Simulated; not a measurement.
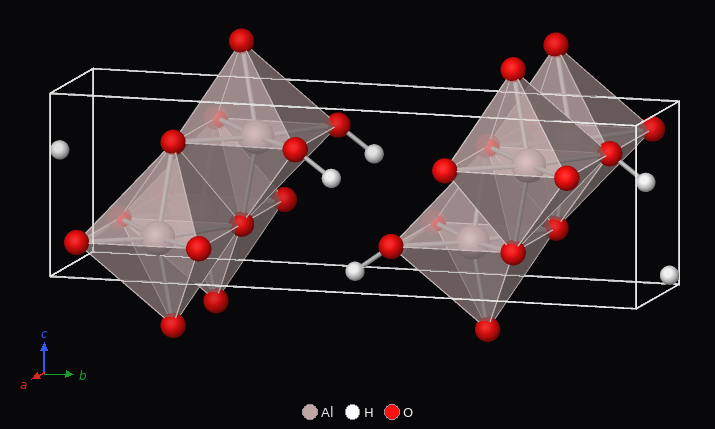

We look at a polyhedral model of the crystal slightly off an axis. The lines enclose the drawn cell (a repeat of the simulation cell); boundary atoms appear with their images. A few atoms beyond the faces are included.

The lattice constants are a = 2.88 Å, b = 12.24 Å, c = 3.71 Å, α = 90.00°, β = 90.00°, γ = 90.00°.

The composition is AlHO₂.

What does the coordination shell of H look like?

Answer. Each H has one O at about 0.9 Å.

Which atoms are bonded to Al?

Answer. Six O in a distorted octahedral arrangement at about 1.8 to 2.0 Å.

What extended units do the bonds make?

Answer. The contacts within bonding distance build AlHO2 layers parallel to (010).

Describe the polyhedral units and how they are joined.

Answer. The polyhedra are AlO6 octahedra; they share corners and edges.

It goes back to a structure as deposited in the Crystallography Open Database. The cell was then strained or its atoms displaced on purpose. It was run through an electronic-structure code as a DFT input.

At this level of theory the cell isn't at rest (compressed, at 6 GPa and force components up to 2.4 eV/Å), so its distances can differ from those at equilibrium, the more so the softer the solid.

The PBE+D3(BJ) single point behind this (8 atoms in its input) took 24 s (wall time) on 2 threads (processor not recorded). Command: `dft run input.yaml --threads 2 --pin off --max-ram 2560MiB --backend cpu --events-out ev --progress --plain --runs-dir out`. The program was a development build.
